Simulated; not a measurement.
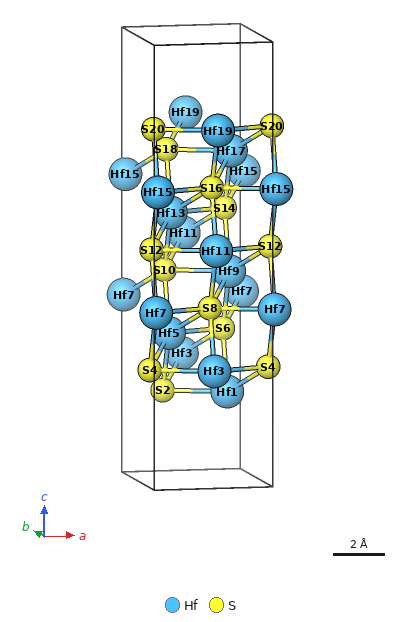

**Figure 1.** The input geometry (ball-and-stick view of the cell of the calculation, with the vacuum cut short, seen slightly off an axis; atoms are numbered from 1 in the order of the input). An atom can appear more than once, as a periodic image.

# Run report: HfS, single-point calculation (part 1 of 2)

- system: HfS (slab, 20 atoms in the cell)
- method: DFT PBE, scalar-relativistic, plane waves, PAW, no spin polarisation

The structure derives from a Materials Project entry. It belongs to a series of runs on one base structure; here: (1 1 2) slab cut from the bulk. Figures and captions count atoms from 1; the log counts them from 0 in places.

Output
```
Engine: dft, x86_64-unknown-linux-gnu
Pseudopotentials: kind: paw
Pseudopotential: Hf, paw, valence charge 26, recommended cutoff 420 eV (normal), Hf.paw
Pseudopotential: S, paw, valence charge 6, recommended cutoff 420 eV (normal), S.paw
Functional definition: PBE
  parameter kappa = 0.804
  parameter beta = 0.06672455060314922
  exchange = pbe_x(kappa = kappa, mu = beta*pi^2/3)
  correlation = pbe_c(beta = beta)
Crystal: 20 atoms, lattice volume = 738.372 Å³
Basis set: ecut = 420 eV, 14365 PW (Γ), exchange–correlation on 72×80×360 points (8 copies of the dense FFT grid, shifted against one another)
Bands: 192, of which v1, the nominal top of the filled ones, is band 160 counted from 1 (159 counted from 0)
Symmetry: 1 space group operations
k-points: 22 of 42 (time reversal used)
Non-local potential: Hf, projectors of the file, l = 0: 3, l = 1: 2, l = 2: 2, l = 3: 3
Non-local potential: S, projectors of the file, l = 0: 2, l = 1: 2, l = 2: 2
PAW form: soft (Blöchl's): semilocal exchange-correlation on the pseudo side does not see the compensation charge
PAW one-centre angular grid: Hf, 590 points (default); XC on 64 Gauss nodes
PAW one-centre angular grid: S, 110 points (default); XC on 64 Gauss nodes
Initial density: superposition of atomic densities (neutral atoms: chi_scale 0, normalization atom), corrected by the library's trained network
Initial wavefunctions: pseudopotential atomic-orbital guess
Functional: x = pbe(κ = 0.804, μ = 0.2195149727645171), c = pbe(β = 0.06672455060314922)
SCF iter   1: F=—  HF=-166257.768223 eV  |F-HF|=—  |Δ(HF+E_count)|=         —  Δρ=4.63e-3  dr2=2.12e-1  ethr=1.77e-3  p=0.000 e·Å  D=2.14e-12 V/Å  ΔV_dip=-0.00 eV  dr2_dipole=3.68e-8  V_vac-E_F(+/−)=3.16/3.16 eV  ⟨swp⟩=7.1  Hψ=17140  notcnv=0  defer=19
efield: sawtooth ramp at fractional position 0.9800 (placed from the atoms, in the widest stretch of the axis that holds none; the zero of the levels goes with the place), width 0.0400; the density the first Hamiltonian is built on has a dipole p = 0.000 e·Å; the dipole correction subtracts the counter field D = 2.14e-12 V/Å, which shifts the + side's vacuum level by -0.00 eV against the − side's; the planar-averaged density in the ramp window peaks in size at 4.7e-6 e/Å³
preconditioner: auto → LDOS  [metal: Δε(μ)=0.007 eV  Ē_g=16.374 eV  σ=0.100 eV  W_gap=0.04  n_scr=156 (ndim 8)  ℏωp=23.7 eV  f_vac=0.481  D(μ)=7.77/eV (n_scr^D=30)  β→1.0]
SCF iter   2: F=—  HF=-166257.786894 eV  |F-HF|=—  |Δ(HF+E_count)|=   1.87e-2  Δρ=2.92e-3  dr2=1.09e-1  ethr=6.63e-5  p=-0.000 e·Å  D=-8.31e-6 V/Å  ΔV_dip=0.00 eV  dr2_dipole=3.78e-9  V_vac-E_F(+/−)=3.09/3.09 eV  ⟨swp⟩=2.0  Hψ=8565  notcnv=0  defer=521
SCF iter   3: F=—  HF=-166257.762501 eV  |F-HF|=—  |Δ(HF+E_count)|=   2.44e-2  Δρ=9.43e-4  dr2=1.20e-2  ethr=3.42e-5  p=0.000 e·Å  D=9.03e-6 V/Å  ΔV_dip=-0.00 eV  dr2_dipole=6.27e-8  V_vac-E_F(+/−)=3.07/3.07 eV  ⟨swp⟩=2.0  Hψ=7186  notcnv=0  defer=521
SCF iter   4: F=—  HF=-166257.760568 eV  |F-HF|=—  |Δ(HF+E_count)|=   1.93e-3  Δρ=2.89e-4  dr2=1.59e-3  ethr=3.75e-6  p=0.000 e·Å  D=7.54e-6 V/Å  ΔV_dip=-0.00 eV  dr2_dipole=3.23e-10  V_vac-E_F(+/−)=3.06/3.06 eV  ⟨swp⟩=2.0  Hψ=7028  notcnv=0  defer=521
SCF iter   5: F=—  HF=-166257.760581 eV  |F-HF|=—  |Δ(HF+E_count)|=   1.32e-5  Δρ=1.15e-4  dr2=1.95e-4  ethr=4.98e-7  p=0.000 e·Å  D=5.36e-6 V/Å  ΔV_dip=-0.00 eV  dr2_dipole=2.80e-9  V_vac-E_F(+/−)=3.05/3.05 eV  ⟨swp⟩=2.5  Hψ=7047  notcnv=0  defer=521
SCF iter   6: F=—  HF=-166257.760637 eV  |F-HF|=—  |Δ(HF+E_count)|=   5.51e-5  Δρ=5.20e-5  dr2=5.02e-5  ethr=6.09e-8  p=0.000 e·Å  D=3.13e-6 V/Å  ΔV_dip=-0.00 eV  dr2_dipole=1.43e-10  V_vac-E_F(+/−)=3.04/3.04 eV  ⟨swp⟩=2.6  Hψ=7059  notcnv=0  defer=521
SCF iter   7: F=—  HF=-166257.760541 eV  |F-HF|=—  |Δ(HF+E_count)|=   9.60e-5  Δρ=2.04e-5  dr2=8.96e-6  ethr=1.57e-8  p=0.000 e·Å  D=1.32e-6 V/Å  ΔV_dip=-0.00 eV  dr2_dipole=9.45e-11  V_vac-E_F(+/−)=3.04/3.04 eV  ⟨swp⟩=2.2  Hψ=7520  notcnv=0  defer=518
SCF iter   8: F=—  HF=-166257.760541 eV  |F-HF|=—  |Δ(HF+E_count)|=   7.60e-7  Δρ=9.34e-6  dr2=9.92e-7  ethr=2.80e-9  p=0.000 e·Å  D=5.36e-7 V/Å  ΔV_dip=-0.00 eV  dr2_dipole=2.54e-12  V_vac-E_F(+/−)=3.03/3.04 eV  ⟨swp⟩=2.0  Hψ=6159  notcnv=0  defer=518
SCF iter   9: F=—  HF=-166257.760542 eV  |F-HF|=—  |Δ(HF+E_count)|=   7.87e-7  Δρ=4.70e-6  dr2=3.67e-7  ethr=3.10e-10  p=0.000 e·Å  D=2.57e-7 V/Å  ΔV_dip=-0.00 eV  dr2_dipole=3.18e-11  V_vac-E_F(+/−)=3.03/3.03 eV  ⟨swp⟩=3.0  Hψ=7266  notcnv=0  defer=518
SCF iter  10: F=-166257.760542 eV  HF=-166257.760542 eV  |F-HF|=1.75e-8  |Δ(HF+E_count)|=   3.91e-8  Δρ=2.42e-6  dr2=8.15e-8  ethr=3.13e-11  p=0.000 e·Å  D=9.69e-8 V/Å  ΔV_dip=-0.00 eV  dr2_dipole=1.69e-14  V_vac-E_F(+/−)=3.03/3.03 eV  ⟨swp⟩=18.2  Hψ=38365  notcnv=0
SCF 1 converged in 10 iterations: F = -166257.760542 eV  dr2 = 8.15e-8
  greatest PAW one-centre occupation: 0.998 electrons in one spin orbital (limit 2), on the Hf atom at site 18 (counted from 0), in its partial waves of l = 3
```

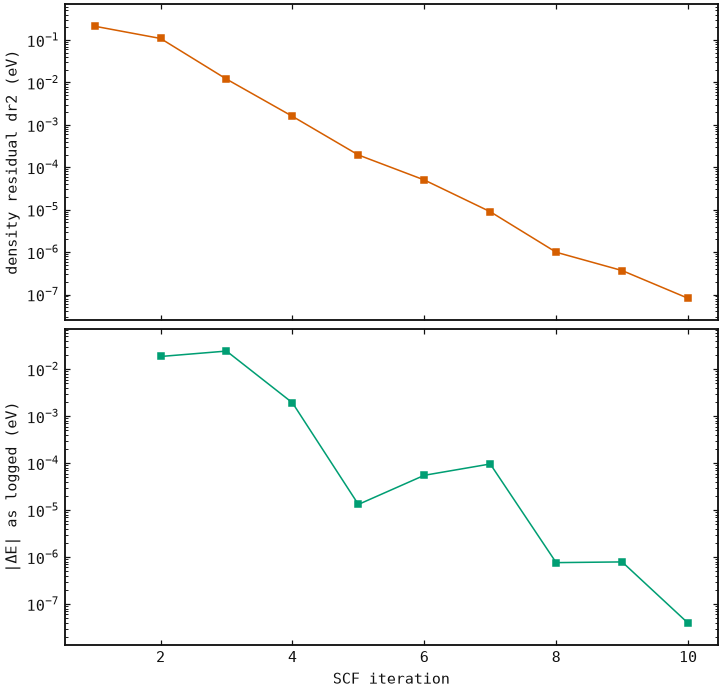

**Figure 2.** Convergence of the self-consistent field: density residual dr2 and size of the energy change against the SCF iteration. The residual falls at every step.

```
WARN: The output density's exchange-correlation potential varies sharply where the density is thin. Do not read a vacuum level from v_tot or v_xc, or from such a field of the output density. On a cell that repeats whose density bears no net charge and no dipole along the vacuum's axis use v_es (v_loc + v_h of the components); under efield.dipole_correction with no amplitude use v_es + v_field, which holds any external_charges[].barrier, or the levels of the report's work_function block, which leave it out; under a non-zero efield.amplitude the vacuum is tilted and has no level; on a cell that repeats and bears such a dipole with no correction it is tilted too, and efield.dipole_correction with no amplitude gives each side of its ramp a level where efield: is served; in a cell that repeats whose density bears a net charge (total_charge, or a fill off its count) it is curved and has none; of a slab under crystal.periodic whose density bears no net charge use v_es, which has a level on each side, short of where the two are joined; of another it falls or rises all the way out and has none; of a slab beside external_charges read slab_vacuum_level instead, which it has where they leave it neutral. The grid or the basis barely resolves most such structure, and the values can differ between equally converged runs; as a rule a tighter scf.convergence.dr2_threshold does not remove it. Where the density itself ripples (under the LDA too) a higher basis.ecutwfc lessens it. The files hold the spikes' plane waves up to the density's cutoff. Files: v_tot_of_output_density and the like, and their columns of v_z.tsv (output.write_potential); v_xc_of_output_density and the like, and their columns of v_comp_z.tsv (output.write_potential_components). Measured: with its Gaussian average of σ = 0.25 Å subtracted twice, the exchange-correlation potential is over 0.1 eV at 1973 of the grid points where the equally averaged density (valence and model cores) is under 1e-3 e/Å³, and 0.933 eV at the most among them, at an averaged density of 1.5e-7 e/Å³. See output.write_potential in the manual, Limitations
SCF converged after 10 iterations
Free energy (F): -166257.760542 eV
Harris-Foulkes:  -166257.760542 eV  (|F-HF|=1.75e-8)
Internal energy: -166257.721470 eV  (E = F + TS)
E sigma→0 (E₀):  -166257.741006 eV
Entropy (-TS):   -0.039072 eV (-1.954 meV/atom)
Fermi energy:    6.896440 eV
Dipole field:    D = 0.000000 V/Å  (p = 0.000001 e·Å, saw-weighted, corrected)
Work function:   Φ+ = 3.0345 eV   Φ− = 3.0345 eV
Levels:          The Fermi level and band energies are counted from a zero that moves with the ramp; work functions are not
--- Per-component energies (eV) ---
  E_band       = -3307.973294
  E_kinetic    = 5315.429497
  E_local      = -456602.134423  (includes V_loc(G=0)·N_el)
  E_nonlocal   = -12167.944446
  E_hartree    = 224740.470907
  E_xc         = -3975.317669
  E_vxc        = -3544.019214  (∫ρ·V_xc dr)
  E_paw        = -75266.925953  (= ΣΔE_a)
  E_vpaw       = 14209.748155  (= ΣTr[D̂ρ^β])
  E_aug_tail   = 0.000004  (compensation charges beyond the density's cutoff)
  E_efield     = 0.000000  (sawtooth field / dipole correction)
  E_vefield    = 0.000000  (∫n·V_field dr)
  E_ewald      = 151698.700612
  E_smearing   = -0.039072  (= −TS)
  E_closure    = -0.000000  (closes the sum)
  Σ components = -166257.760542   (vs F -166257.760542, Δ=0.00e0)
--- Forces (eV/Å), atoms counted from 1 ---
  atom   1  Hf    -0.91353204     0.08197369     1.27390234
  atom   2  S      0.78513488    -0.00098714    -0.50892833
  atom   3  Hf    -0.06277457     0.06259761     0.06080472
  atom   4  S      0.13203671     0.00759148    -0.21576588
  atom   5  Hf     0.07054193    -0.16320210    -0.43818393
  atom   6  S      0.02295392    -0.13201001    -0.15599789
  atom   7  Hf    -0.06098376     0.23401619    -0.20491497
  atom   8  S      0.01171830    -0.08233205    -0.01918854
  atom   9  Hf     0.00026143     0.03933526     0.11896759
  atom  10  S     -0.01686391    -0.04696086     0.06666991
  atom  11  Hf    -0.00026325     0.03933405    -0.11896806
  atom  12  S      0.01686530    -0.04696500    -0.06667016
  atom  13  Hf     0.06098621     0.23401649     0.20491599
  atom  14  S     -0.01172078    -0.08232990     0.01918888
  atom  15  Hf    -0.07054139    -0.16320207     0.43818310
  atom  16  S     -0.02295471    -0.13201086     0.15599616
  atom  17  Hf     0.06277348     0.06259771    -0.06080463
  atom  18  S     -0.13203463     0.00759190     0.21576661
  atom  19  Hf     0.91353195     0.08197330    -1.27390286
  atom  20  S     -0.78513551    -0.00098801     0.50892906
  max |Σ_I F_I| component: 3.97e-5 eV/Å
--- Stress (GPa, compression-positive) ---
       -2.101603      -0.000000       0.096617
       -0.000000      -1.617728       0.000000
        0.096617       0.000000      -0.615524
  P = ⅓ Tr σ = -1.4450 GPa (-14.450 kbar)
--- Band table (eV; the first three rows and the last of 22) ---
  k-point 0: bands = ["-56.2786", "-56.2786", "-55.7410", "-55.7410", "-55.5600", "-55.5577", "-55.5492", "-55.5477", "-55.5348", "-55.5303", "-25.1478", "-25.1478", "-24.9255", "-24.9255", "-24.7658", "-24.7658", "-24.5446", "-24.5412", "-24.4621", "-24.4574", "-24.4481", "-24.4284", "-24.4065", "-24.3854", "-24.3803", "-24.3521", "-24.3437", "-24.3233", "-24.3086", "-24.2795", "-24.2792", "-24.2756", "-24.2445", "-24.2128", "-24.1967", "-24.1750", "-24.1520", "-24.1162", "-24.0960", "-24.0746",
      "-8.9554", "-8.4129", "-7.8265", "-7.4983", "-7.4459", "-7.3990", "-7.2054", "-7.2016", "-6.7456", "-6.7455", "-6.3136", "-6.3134", "-6.3102", "-6.3100", "-6.2908", "-6.2907", "-6.2484", "-6.2484", "-6.2422", "-6.2422", "-6.1730", "-6.1729", "-6.1324", "-6.1324", "-5.7397", "-5.7396", "-5.7381", "-5.7377", "-5.7243", "-5.7240", "-5.7037", "-5.7036", "-5.6974", "-5.6973", "-5.6818", "-5.6818", "-5.6686", "-5.6685", "-5.5432", "-5.5428",
      "-5.5413", "-5.5386", "-5.5376", "-5.5367", "-5.5358", "-5.5339", "-5.5336", "-5.5326", "-5.5325", "-5.5292", "-5.5284", "-5.5278", "-5.5262", "-5.5242", "-5.5224", "-5.5223", "-5.5220", "-5.5217", "-5.5200", "-5.5171", "-5.5166", "-5.5144", "-5.5134", "-5.5093", "-5.5088", "-5.5072", "-5.5045", "-5.4993", "-5.4963", "-5.4946", "-5.4913", "-5.4897", "-5.4830", "-5.4800", "-5.4767", "-5.4687", "-5.4635", "-5.4609", "-5.4575", "-5.4556",
      "-0.7760", "-0.2146", "0.2101", "0.2803", "0.3072", "0.3173", "0.6697", "0.6900", "0.8872", "1.1133", "1.1468", "1.3609", "1.4797", "1.6379", "1.7806", "1.7950", "2.0080", "2.0546", "2.2500", "2.3302", "2.5027", "2.6314", "2.7184", "2.8533", "3.0058", "3.0504", "3.0966", "3.2969", "3.5146", "3.5561", "4.5244", "5.1125", "5.5322", "5.9400", "6.0011", "6.0245", "6.3012", "6.4748", "6.6825", "6.7554",
      "7.0198", "7.0506", "7.6335", "7.6822", "7.9370", "8.0039", "8.1223", "8.1679", "8.3838", "8.6423", "8.9092", "9.0112", "9.1431", "9.1982", "9.2447", "9.4393", "9.6977", "9.7444", "9.9134", "9.9649", "10.0432", "10.0837", "10.1954", "10.2024", "10.2336", "10.2561", "10.2801", "10.3404", "10.4870", "10.5175", "10.5444", "10.5984"]
```

Time and hardware: a run of the PBE single point behind this (20 atoms in its input) needed 4.1 min of wall time on 2 threads of Intel Xeon Platinum 8259CL (Skylake/Cascade Lake), with a peak memory of 3.1 GiB. Command: `dft run input.yaml --threads 2 --pin off --max-ram 5120MiB --backend cpu --events-out ev --progress --plain --runs-dir out`. The host was shared, so the time is rough. The program was a development build.
